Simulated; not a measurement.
A periodic structure is given below.

```
Te Cd
1.0
     4.67919    0.00000    0.00000
    -2.33959    4.05230    0.00000
     0.00000    0.00000   11.59622
Te Cd
3 3
Cartesian
  0.0000 0.0000 1.5000
  0.0000 2.7015 5.3205
  2.3396 1.3508 9.1411
  0.0000 2.7015 2.4551
  2.3396 1.3508 6.2757
  0.0000 0.0000 10.0962
```

> Interpret the file: composition, symmetry and coordination.

Chemical formula CdTe. Space group P3m1 (No. 156), lattice primitive hexagonal. Atoms per cell: 6 (3 Cd, 3 Te). Each Te has four Cd in a tetrahedral arrangement at 2.87 to 3.00 Å. The Cd atoms are each bonded to four Te in a tetrahedral arrangement at 2.87 to 3.00 Å. The bonds build a three-dimensional framework.

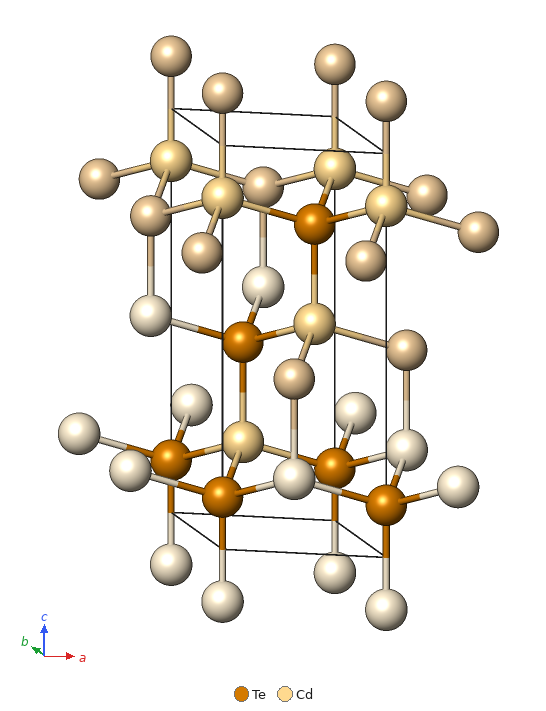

An orthographic ball-and-stick view of the structure, slightly off an axis. The conventional unit cell is outlined; an atom on or near a face, edge or corner is repeated at each equivalent position. Atoms outside the box are added where they are bonded to one inside, in fainter colours.

Source of the structure: a structure as deposited in the Crystallography Open Database, from which, or from its relaxed cell, a slab was cut. Earlier steps of the study, as a rule a relaxation of our own, may have changed the cell and positions, so they can lie some per cent off the listed ones. It went into a calculation with the program.

Run time: the PBE single point behind this (6 atoms in its input) took 37 s of wall time on one thread of Intel Xeon at 2.5 GHz (Skylake/Cascade Lake), with a peak memory of 0.5 GiB. Command: `dft run input.yaml --threads 1 --pin off --max-ram 2560MiB --backend cpu --events-out ev --progress --plain --runs-dir out`. The host was shared with other jobs. The program was a development build.
